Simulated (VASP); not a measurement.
**Geometry relaxation, with input and output: CdS**

CdS (F-43m, 2 atoms in the cell), computed with Kohn-Sham DFT of a periodic cell, PBEsol, VASP PAW PBE potentials, recommended, no spin polarisation (VASP 6.6.1).

The structure derives from an entry of the Crystallography Open Database.

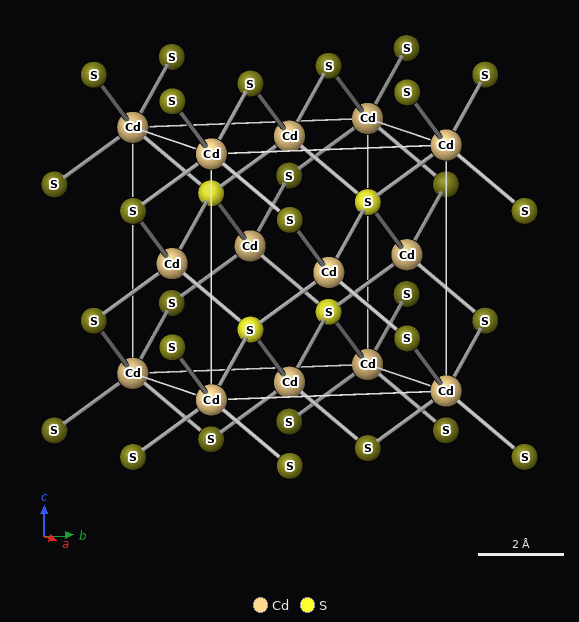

**Figure 1.** The starting structure (ball-and-stick view of the cell 4 times as large as that of the calculation, set on its symmetry axes, seen slightly off an axis; neighbours outside the cell are drawn fainter). Near neighbours in the crystal (not all of them lie inside the picture): Cd has 4 S at 2.53 Å; S has 4 Cd at 2.53 Å.

### Summary

```csv
quantity,value
outcome,converged
space group (tolerance 0.01 Å),F-43m (216)
electrons treated,18
free energy,−6.8137 eV
Fermi energy,1.364 eV
gap on the k-point mesh,1.01 eV
pressure,0.01 GPa
final volume,49.67 Å³
largest force (length of the vector) at the end,under 0.001 eV/Å
final cell,"a = 4.126 Å, b = 4.126 Å, c = 4.126 Å, α = 60.00°, β = 60.00°, γ = 60.00°"
hardware,"8 threads of Intel Xeon (Sapphire Rapids), 256 GiB of memory available, shared host"
wall time,14 s (CPU time 1.7 min)
peak memory,0.24 GiB
```

### INCAR
```
PREC = Accurate ; ENCUT = 600
EDIFF = 1E-7 ; ISMEAR = 0
SIGMA = 0.03 ; LREAL = F
LASPH = T ; NELM = 80
ALGO = Normal ; ISIF = 3
LWAVE = F ; LCHARG = F
GGA = PS ; IBRION = 2
NSW = 90 ; EDIFFG = -0.005
KPAR = 8
```

### KPOINTS
```
Automatic mesh
0
Gamma
  8 8 8
```

### POSCAR
```
CdS                                     
1.0
   -0.0000000000      2.9184609130      2.9184609130
    2.9184609130      0.0000000000      2.9184609130
    2.9184609130      2.9184609130     -0.0000000000
  Cd              S             
     1     1
Direct
     0.0000000000000000    1.0000000000000000    1.0000000000000000
     0.2500000000000000    0.2500000000000000    0.2500000000000000
```

Launched with:
```bash
cat potpaw_PBE.64/Cd/POTCAR potpaw_PBE.64/S/POTCAR > POTCAR
mpirun -np 8 vasp_std > vasp.out
```

### OSZICAR
```
N       E                     dE             d eps       ncg     rms          rms(c)
DAV:   1     0.117319772776E+03    0.11732E+03   -0.10075E+04   770   0.143E+03
DAV:   2    -0.190771491957E+01   -0.11923E+03   -0.11345E+03   849   0.309E+02
DAV:   3    -0.727238363981E+01   -0.53647E+01   -0.53477E+01   894   0.676E+01
DAV:   4    -0.731302006023E+01   -0.40636E-01   -0.40630E-01   854   0.583E+00
DAV:   5    -0.731359718652E+01   -0.57713E-03   -0.57712E-03   909   0.684E-01    0.775E+00
DAV:   6    -0.683571349890E+01    0.47788E+00   -0.99655E-01  1111   0.150E+01    0.618E+00
DAV:   7    -0.681634741433E+01    0.19366E-01   -0.17892E-01   774   0.354E+00    0.302E+00
DAV:   8    -0.681398370046E+01    0.23637E-02   -0.19600E-02   809   0.215E+00    0.254E-01
DAV:   9    -0.681364348797E+01    0.34021E-03   -0.31292E-03   879   0.959E-01    0.599E-02
DAV:  10    -0.681367997955E+01   -0.36492E-04   -0.27789E-04   804   0.229E-01    0.660E-02
DAV:  11    -0.681370785840E+01   -0.27879E-04   -0.48904E-05   825   0.807E-02    0.368E-02
DAV:  12    -0.681371579616E+01   -0.79378E-05   -0.32916E-05   784   0.651E-02    0.902E-03
DAV:  13    -0.681371566382E+01    0.13234E-06   -0.28992E-06   879   0.195E-02    0.256E-03
DAV:  14    -0.681371577454E+01   -0.11071E-06   -0.26454E-07   786   0.438E-03    0.176E-03
DAV:  15    -0.681371575654E+01    0.17999E-07   -0.12009E-08   517   0.124E-03
   1 F= -.68137158E+01 E0= -.68137158E+01  d E =-.681372E+01
       N       E                     dE             d eps       ncg     rms          rms(c)
DAV:   1    -0.681384137484E+01   -0.12560E-03   -0.25031E-03   819   0.698E-01    0.824E-02
DAV:   2    -0.681372928104E+01    0.11209E-03   -0.27772E-04   829   0.279E-01    0.299E-02
DAV:   3    -0.681371856738E+01    0.10714E-04   -0.32084E-05   814   0.690E-02    0.247E-02
DAV:   4    -0.681371862388E+01   -0.56497E-07   -0.18464E-06   769   0.161E-02    0.487E-03
DAV:   5    -0.681371887764E+01   -0.25376E-06   -0.36101E-07   694   0.100E-02    0.152E-03
DAV:   6    -0.681371894492E+01   -0.67279E-07   -0.51992E-08   392   0.315E-03
   2 F= -.68137189E+01 E0= -.68137189E+01  d E =-.318838E-05
```

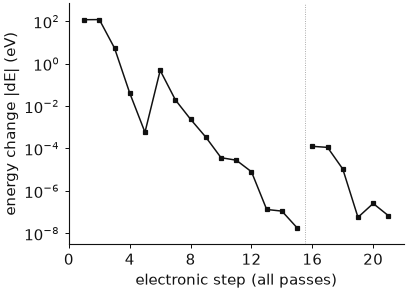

**Figure 2.** Convergence of the self-consistent field: energy change |dE| against the electronic step. Each stretch between dotted lines is the SCF of one geometry step of a relaxation. The 2 ionic steps take 6 to 15 electronic steps each. The density is held fixed in the first few steps, and dE rises again when its update begins.

### Parts of OUTCAR
```
PREC = Accurate
   ENCUT = 600
   EDIFF = 1E-7
   ISMEAR = 0
   LREAL = F
   LASPH = T
   NELM = 80
   ISIF = 3
   GGA = PS
   IBRION = 2
   NSW = 90
   EDIFFG = -0.005

 ion  position               nearest neighbor table
   1  0.000  0.000  0.000-   2 2.53   2 2.53   2 2.53   2 2.53
   2  0.250  0.250  0.250-   1 2.53   1 2.53   1 2.53   1 2.53

  LATTYP: Found a face centered cubic cell.
 ALAT       =     5.8369218260

  Lattice vectors:

 A1 = (   0.0000000000,   2.9184609130,   2.9184609130)
 A2 = (   2.9184609130,   0.0000000000,   2.9184609130)
 A3 = (   2.9184609130,   2.9184609130,   0.0000000000)

Analysis of symmetry for initial positions (statically):
=====================================================================
 Subroutine PRICEL returns:
 Original cell was already a primitive cell.

 Routine SETGRP: Setting up the symmetry group for a
 face centered cubic supercell.

 Subroutine GETGRP returns: Found 24 space group operations
 (whereof 24 operations were pure point group operations)
 out of a pool of 48 trial point group operations.

The static configuration has the point symmetry T_d .

Analysis of symmetry for dynamics (positions and initial velocities):
=====================================================================
 Subroutine PRICEL returns:
 Original cell was already a primitive cell.

 Routine SETGRP: Setting up the symmetry group for a
 face centered cubic supercell.

 Subroutine GETGRP returns: Found 24 space group operations
 (whereof 24 operations were pure point group operations)
 out of a pool of 48 trial point group operations.

The dynamic configuration has the point symmetry T_d .

 Subroutine INISYM returns: Found 24 space group operations
 (whereof 24 operations are pure point group operations),
 and found     1 'primitive' translations

----------------------------------------------------------------------------------------

                                     Primitive cell

  volume of cell :      49.7155

  direct lattice vectors                    reciprocal lattice vectors
     0.000000000  2.918460913  2.918460913    -0.171323179  0.171323179  0.171323179
     2.918460913  0.000000000  2.918460913     0.171323179 -0.171323179  0.171323179
     2.918460913  2.918460913  0.000000000     0.171323179  0.171323179 -0.171323179

  length of vectors
     4.127327004  4.127327004  4.127327004     0.296740450  0.296740450  0.296740450

  position of ions in fractional coordinates (direct lattice)
     0.000000000  0.000000000  0.000000000
     0.250000000  0.250000000  0.250000000

  ion indices of the primitive-cell ions
   primitive index   ion index
                 1           1
                 2           2

----------------------------------------------------------------------------------------

 KPOINTS: Automatic mesh

Automatic generation of k-mesh.
 Grid dimensions read from file:
 generate k-points for:    8    8    8

 Generating k-lattice:

  Cartesian coordinates                     Fractional coordinates (reciprocal lattice)
    -0.021415397  0.021415397  0.021415397     0.125000000  0.000000000  0.000000000
     0.021415397 -0.021415397  0.021415397     0.000000000  0.125000000  0.000000000
     0.021415397  0.021415397 -0.021415397     0.000000000  0.000000000  0.125000000

  Length of vectors
     0.037092556  0.037092556  0.037092556

  Shift w.r.t. Gamma in fractional coordinates (k-lattice)
     0.000000000  0.000000000  0.000000000

 Subroutine IBZKPT returns following result:
 ===========================================

 Found     29 irreducible k-points:

 Following reciprocal coordinates:
            Coordinates               Weight
  0.000000  0.000000  0.000000      1.000000
  0.125000  0.000000  0.000000      8.000000
  0.250000  0.000000  0.000000      8.000000
  0.375000  0.000000  0.000000      8.000000
  0.500000  0.000000  0.000000      4.000000
  0.125000  0.125000  0.000000      6.000000
  0.250000  0.125000  0.000000     24.000000
  0.375000  0.125000  0.000000     24.000000
  0.500000  0.125000  0.000000     24.000000
 -0.375000  0.125000  0.000000     24.000000
 -0.250000  0.125000  0.000000     24.000000
 -0.125000  0.125000  0.000000     12.000000
  0.250000  0.250000  0.000000      6.000000
  0.375000  0.250000  0.000000     24.000000
  0.500000  0.250000  0.000000     24.000000
 -0.375000  0.250000  0.000000     24.000000
 -0.250000  0.250000  0.000000     12.000000
  0.375000  0.375000  0.000000      6.000000
  0.500000  0.375000  0.000000     24.000000
 -0.375000  0.375000  0.000000     12.000000
  0.500000  0.500000  0.000000      3.000000
  0.375000  0.250000  0.125000     24.000000
  0.500000  0.250000  0.125000     48.000000
 -0.375000  0.250000  0.125000     24.000000
 [... further k-points ...]
   k-points           NKPTS =     29   k-points in BZ     NKDIM =     29   number of bands    NBANDS=     13
   number of dos      NEDOS =    301   number of ions     NIONS =      2
   total plane-waves  NPLWV =  46656
   dimension x,y,z NGX =    36 NGY =   36 NGZ =   36
   dimension x,y,z NGXF=    72 NGYF=   72 NGZF=   72
   ions per type =               1   1
   NGX,Y,Z   is equivalent  to a cutoff of  14.50, 14.50, 14.50 a.u.
   NGXF,Y,Z  is equivalent  to a cutoff of  29.00, 29.00, 29.00 a.u.
 SYSTEM =  unknown system
   PREC   = accura    normal or accurate (medium, high low for compatibility)
   ISTART =      0    job   : 0-new  1-cont  2-samecut
   ICHARG =      2    charge: 1-file 2-atom 10-const
   ISPIN  =      1    spin polarized calculation?
   LNONCOLLINEAR =      F non collinear calculations
   LSORBIT =      F    spin-orbit coupling
   LASPH  =      T    aspherical Exc in radial PAW
   ENCUT  =  600.0 eV  44.10 Ry    6.64 a.u.   8.24  8.24  8.24*2*pi/ulx,y,z
   NELM   =     80;   NELMIN=  2; NELMDL= -5     # of ELM steps
   EDIFF  = 0.1E-06   stopping-criterion for ELM
   LREAL  =      F    real-space projection
   EDIFFG = -.5E-02   stopping-criterion for IOM
   NSW    =     90    number of steps for IOM
   IBRION =      2    ionic relax: 0-MD 1-quasi-New 2-CG
   NFREE  =      1    steps in history (QN), initial steepest desc. (CG)
   ISIF   =      3    stress and relaxation
   ISYM   =      2    0-nonsym 1-usesym 2-fastsym
   POTIM  = 0.5000    time-step for ionic-motion
   TEBEG  =    0.0;   TEEND  =   0.0 temperature during run
   PSTRESS=    0.0 pullay stress
   NELECT =      18.0000    total number of electrons
   NUPDOWN=      -1.0000    fix difference up-down
   EMIN   =  10.00;   EMAX   =-10.00  energy-range for DOS
   EFERMI =   0.00;   METHOD = LEGACY
   ISMEAR =     0;   SIGMA  =   0.03  broadening in eV -4-tet -1-fermi 0-gaus
   EFERMI_NEDOS =   21; number of points for ismear=-14 and -15
   IALGO  =     38    algorithm
   IMIX   =      4    mixing-type and parameters
     AMIX     =   0.40;   BMIX     =  1.00
     AMIX_MAG =   1.60;   BMIX_MAG =  1.00
  volume/ion in A,a.u.               =      24.86       167.75
  Fermi-wavevector in a.u.,A,eV,Ry     =   1.166814  2.204960 18.523732  1.361456
  Thomas-Fermi vector in A             =   2.303323
   LORBIT       =      0    0 simple, 1 ext, 2 COOP (PROOUT), +10 PAW based schemes
   GGA     = PS    functional components
   LHFCALC =     F    Hartree Fock is set to
   AEXX    =    0.0000 exact exchange contribution
   IVDW    =     0    specifies the selected vdW correction
   LEPSILON=     F    determine dielectric tensor
   LRPA    =     F    only Hartree local field effects (RPA)
 conjugate gradient relaxation of ions
 non-spin polarized calculation
 Gauss-broadening in eV      SIGMA  =   0.03
  energy-cutoff  :      600.00
  volume of cell :       49.72
 maximum number of plane-waves:      1678
 NGX is ok and might be reduce to    36
   NGX = 17   NGY = 17   NGZ = 17

--------------------------------------- Ionic step        1  -------------------------------------------

 number of electron      17.9999999 magnetization

 Free energy of the ion-electron system (eV)
  ---------------------------------------------------
  ext. energy  EPLUGINS =         0.00000000
  ---------------------------------------------------
  free energy    TOTEN  =        -6.81371576 eV

  energy without entropy =       -6.81371576  energy(sigma->0) =       -6.81371576

------------------------ aborting loop because EDIFF is reached ----------------------------------------

  FORCE on cell =-STRESS in cart. coord.  units (eV):
  Direction    XX          YY          ZZ          XY          YZ          ZX
  --------------------------------------------------------------------------------------
  -------------------------------------------------------------------------------------
  Total       -0.0117285     -0.0117285     -0.0117285      0.0000000     -0.0000000     -0.0000000
  in kB       -0.3779726     -0.3779726     -0.3779726      0.0000000     -0.0000000     -0.0000000
  external PRESSURE =      -0.3779726 kB  Pullay stress =       0.0000000 kB

 VOLUME and BASIS-vectors are now :
 -----------------------------------------------------------------------------
  energy-cutoff  :      600.00
  volume of cell :       49.72
      direct lattice vectors                 reciprocal lattice vectors
     0.000000000  2.918460913  2.918460913    -0.171323179  0.171323179  0.171323179
     2.918460913  0.000000000  2.918460913     0.171323179 -0.171323179  0.171323179
     2.918460913  2.918460913  0.000000000     0.171323179  0.171323179 -0.171323179

 POSITION                                       TOTAL-FORCE (eV/Angst)
 -----------------------------------------------------------------------------------
      0.00000      0.00000      0.00000        -0.000000      0.000000      0.000000
      1.45923      1.45923      1.45923         0.000000     -0.000000     -0.000000
 -----------------------------------------------------------------------------------
    total drift:                               -0.000000     -0.000000     -0.000000

  FREE ENERGIE OF THE ION-ELECTRON SYSTEM (eV)
  ---------------------------------------------------
  free  energy   TOTEN  =        -6.8137157565 eV

  energy  without entropy=       -6.8137157565  energy(sigma->0) =       -6.81371576

--------------------------------------- Ionic step        2  -------------------------------------------

 number of electron      17.9999999 magnetization

 Free energy of the ion-electron system (eV)
  ---------------------------------------------------
  ext. energy  EPLUGINS =         0.00000000
  ---------------------------------------------------
  free energy    TOTEN  =        -6.81371894 eV

  energy without entropy =       -6.81371894  energy(sigma->0) =       -6.81371894

 E-fermi :   1.3641     XC(G=0):  -9.3726     alpha+bet : -7.0816

 val. band max:        1.2015037129   @ k =   0.0000   0.0000   0.0000
 cond. band min:       2.2075138407   @ k =   0.0000   0.0000   0.0000
 fundamental gap:      1.0060101278
 Fermi energy:         1.3641362296

 k-point     1 :       0.0000    0.0000    0.0000
  band No.  band energies     occupation
      1     -11.1756      2.00000
      2      -6.5235      2.00000
      3      -6.5235      2.00000
      4      -6.5235      2.00000
      5      -6.0370      2.00000
      6      -6.0370      2.00000
      7       1.2015      2.00000
      8       1.2015      2.00000
      9       1.2015      2.00000
     10       2.2075      0.00000
     11       7.6467      0.00000
     12       7.6467      0.00000
     13       7.6467      0.00000

 k-point     2 :       0.1250    0.0000    0.0000
  band No.  band energies     occupation
      1     -11.1119      2.00000
      2      -6.5008      2.00000
      3      -6.5008      2.00000
      4      -6.4712      2.00000
      5      -6.0382      2.00000
      6      -6.0382      2.00000
      7       0.1400      2.00000
      8       1.0772      2.00000
      9       1.0772      2.00000
     10       3.0766      0.00000
     11       7.3763      0.00000
     12       7.8482      0.00000
     13       7.8482      0.00000

 k-point     3 :       0.2500    0.0000    0.0000
  band No.  band energies     occupation
      1     -10.9571      2.00000
      2      -6.4515      2.00000
      3      -6.4515      2.00000
      4      -6.2805      2.00000
      5      -6.0329      2.00000
      6      -6.0329      2.00000
      7      -1.3412      2.00000
      8       0.7981      2.00000
      9       0.7981      2.00000
     10       3.8676      0.00000
     11       7.3766      0.00000
     12       8.1558      0.00000
     13       8.1558      0.00000

 k-point     4 :       0.3750    0.0000    0.0000
  band No.  band energies     occupation
      1     -10.8020      2.00000
      2      -6.4136      2.00000
      3      -6.4136      2.00000
      4      -6.0127      2.00000
      5      -6.0127      2.00000
      6      -5.9225      2.00000
      7      -2.6555      2.00000
      8       0.5406      2.00000
      9       0.5406      2.00000
     10       4.0849      0.00000
     11       8.0749      0.00000
     12       8.1715      0.00000
     13       8.1715      0.00000

 k-point     5 :       0.5000    0.0000    0.0000
  band No.  band energies     occupation
      1     -10.7382      2.00000
      2      -6.4021      2.00000
      3      -6.4021      2.00000
      4      -5.9991      2.00000
      5      -5.9991      2.00000
      6      -5.6572      2.00000
      7      -3.2727      2.00000
      8       0.4387      2.00000
      9       0.4387      2.00000
     10       4.0903      0.00000
     11       8.1140      0.00000
     12       8.1140      0.00000
     13       8.5265      0.00000

 [... the levels of 18 k-points are left out ...]

 k-point    24 :      -0.3750    0.2500    0.1250
  band No.  band energies     occupation
      1     -10.6717      2.00000
      2      -6.3590      2.00000
      3      -6.3195      2.00000
      4      -6.0648      2.00000
      5      -6.0104      2.00000
      6      -5.5414      2.00000
      7      -2.9775      2.00000
      8      -0.7718      2.00000
      9      -0.0393      2.00000
     10       5.4887      0.00000
     11       6.8903      0.00000
     12       8.3200      0.00000
     13       9.4624      0.00000

 [... further k-points ...]

------------------------ aborting loop because EDIFF is reached ----------------------------------------

  FORCE on cell =-STRESS in cart. coord.  units (eV):
  Direction    XX          YY          ZZ          XY          YZ          ZX
  --------------------------------------------------------------------------------------
  -------------------------------------------------------------------------------------
  Total        0.0043425      0.0043425      0.0043425      0.0000000      0.0000000     -0.0000000
  in kB        0.1400659      0.1400659      0.1400659      0.0000000      0.0000000     -0.0000000
  external PRESSURE =       0.1400659 kB  Pullay stress =       0.0000000 kB

 VOLUME and BASIS-vectors are now :
 -----------------------------------------------------------------------------
  energy-cutoff  :      600.00
  volume of cell :       49.67
      direct lattice vectors                 reciprocal lattice vectors
     0.000000000  2.917635262  2.917635262    -0.171371661  0.171371661  0.171371661
     2.917635262 -0.000000000  2.917635262     0.171371661 -0.171371661  0.171371661
     2.917635262  2.917635262 -0.000000000     0.171371661  0.171371661 -0.171371661

 POSITION                                       TOTAL-FORCE (eV/Angst)
 -----------------------------------------------------------------------------------
      2.91764     -0.00000      2.91764         0.000000      0.000000      0.000000
      1.45882      1.45882      1.45882        -0.000000     -0.000000     -0.000000
 -----------------------------------------------------------------------------------
    total drift:                               -0.000000     -0.000000     -0.000000

  FREE ENERGIE OF THE ION-ELECTRON SYSTEM (eV)
  ---------------------------------------------------
  free  energy   TOTEN  =        -6.8137189449 eV

  energy  without entropy=       -6.8137189449  energy(sigma->0) =       -6.81371894

 reached required accuracy - stopping structural energy minimisation
```

### CONTCAR
```
CdS
   1.00000000000000
     0.0000000000000000    2.9176352621662409    2.9176352621662409
     2.9176352621662409   -0.0000000000000000    2.9176352621662409
     2.9176352621662409    2.9176352621662409   -0.0000000000000000
  Cd              S
     1     1
Direct
     0.0000000000000000    1.0000000000000000    0.0000000000000000
     0.2500000000000000    0.2500000000000000    0.2500000000000000

  0.00000000E+00  0.00000000E+00  0.00000000E+00
  0.00000000E+00  0.00000000E+00  0.00000000E+00
```

### Trajectory as extended XYZ (Å, eV, eV/Å), 2 frames, from step=0 to step=1
```
2
Lattice="0.0000 2.9185 2.9185 2.9185 0.0000 2.9185 2.9185 2.9185 0.0000" Properties=species:S:1:pos:R:3:forces:R:3 step=0 energy=-6.81372
Cd    0.0000    0.0000    0.0000    0.0000   0.0000   0.0000
S     1.4592    1.4592    1.4592    0.0000   0.0000   0.0000
2
Lattice="0.0000 2.9176 2.9176 2.9176 -0.0000 2.9176 2.9176 2.9176 -0.0000" Properties=species:S:1:pos:R:3:forces:R:3 step=1 energy=-6.81372
Cd    2.9176    0.0000    2.9176    0.0000   0.0000   0.0000
S     1.4588    1.4588    1.4588    0.0000   0.0000   0.0000
```
